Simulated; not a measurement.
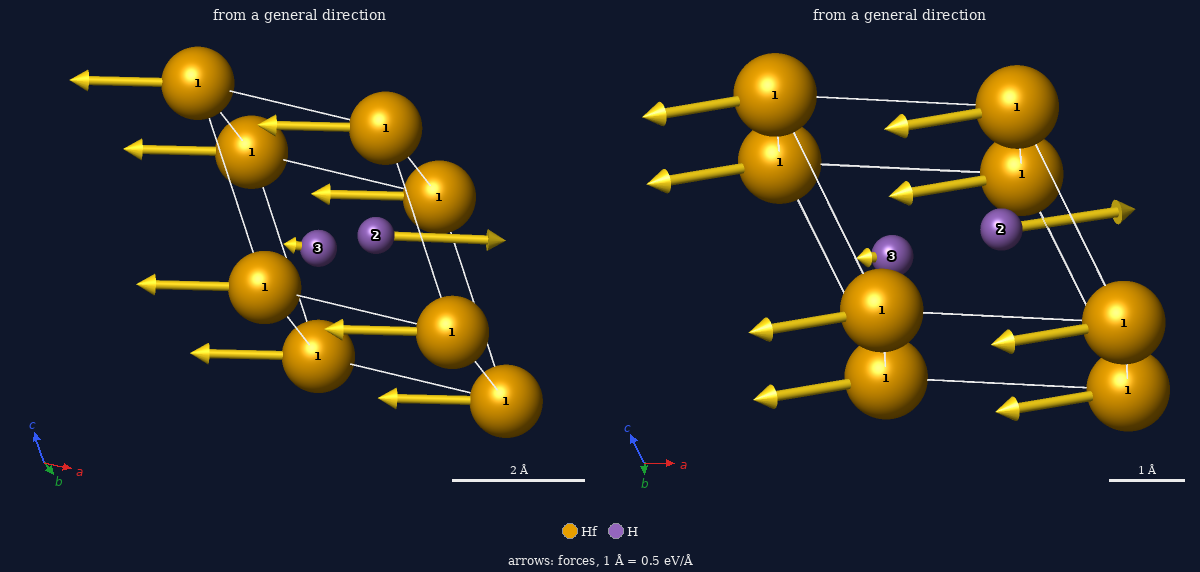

Spheres-only representation of a periodic structure, projected from two general directions. Lines trace the edges of the simulation cell. The arrows are the computed forces on the atoms.

System: HfH2. All computed values are from the program, DFT PBEsol, scalar-relativistic, plane waves, PAW. Settings: a 420 eV plane-wave basis, a 14×14×14 k-point grid, Gaussian smearing of 0.1 eV, no spin polarisation.

Question: Is the structure at a minimum of the energy?

Answer: No. The atoms still feel forces of up to about 0.87 eV/Å, far above a usual threshold of 0.01 to 0.03 eV/Å.

Question: Which atom feels the largest force?

Answer: H2, about 0.87 eV/Å.

The cell started as a structure as deposited in the Crystallography Open Database. The cell was then strained or its atoms displaced on purpose. A calculation with the program used it as input.

Time and hardware: the PBEsol single point behind this (3 atoms in its input) took 34 s of wall time on one thread (processor not recorded). The program was a development build.
